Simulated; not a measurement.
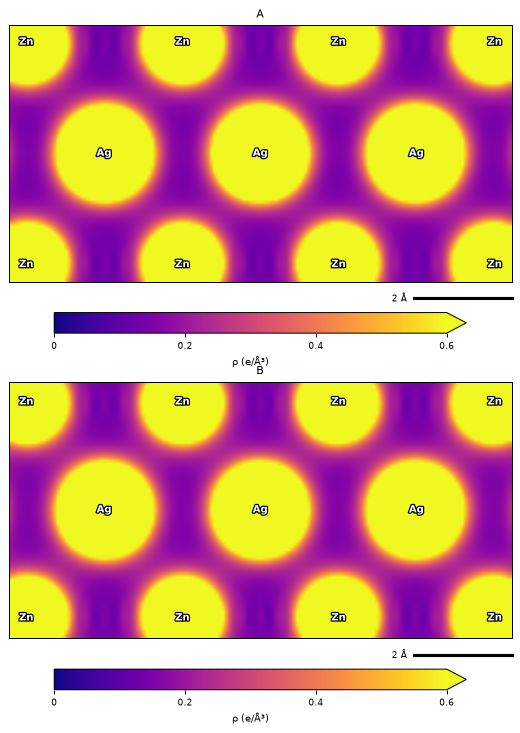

ZnAg. The valence charge density (pseudo) of two cells that differ in size and shape, on the (101) plane of each (indices in the axes of the calculation cell), at one length scale and on one colour scale: A has 16.7 Å³ an atom and B 15.7.

Space group P4/mmm; computed without spin polarisation.

Theory: DFT PBEsol, scalar-relativistic, plane waves, PAW.

The larger cell:

```xyz
2
Lattice="3.2033 0.0000 0.0000 0.0000 3.2033 0.0000 0.0000 0.0000 3.2507" Properties=species:S:1:pos:R:3 pbc="T T T"
Zn    1.6017    1.6017    1.6253
Ag    0.0000    0.0000    0.0000
```

The smaller cell: a = 3.203 Å, b = 3.203 Å, c = 3.061 Å, α = 90.00°, β = 90.00°, γ = 90.00°.

Q: What changes from the larger cell to the smaller?

A: From the larger cell to the smaller, Zn–Ag goes from 2.79 to 2.73 Å, and the density at its midpoint from 0.22 to 0.24 e/Å³; the pressure goes from −9 to −3.7 GPa.

Run times: of two timed runs behind this (PBEsol single point; inputs of 2 atoms), the shorter needed 16 s of wall time and the longer 17 s, on one thread of Arm Neoverse V2. The hosts were shared, so the times are rough. The program was a development build.
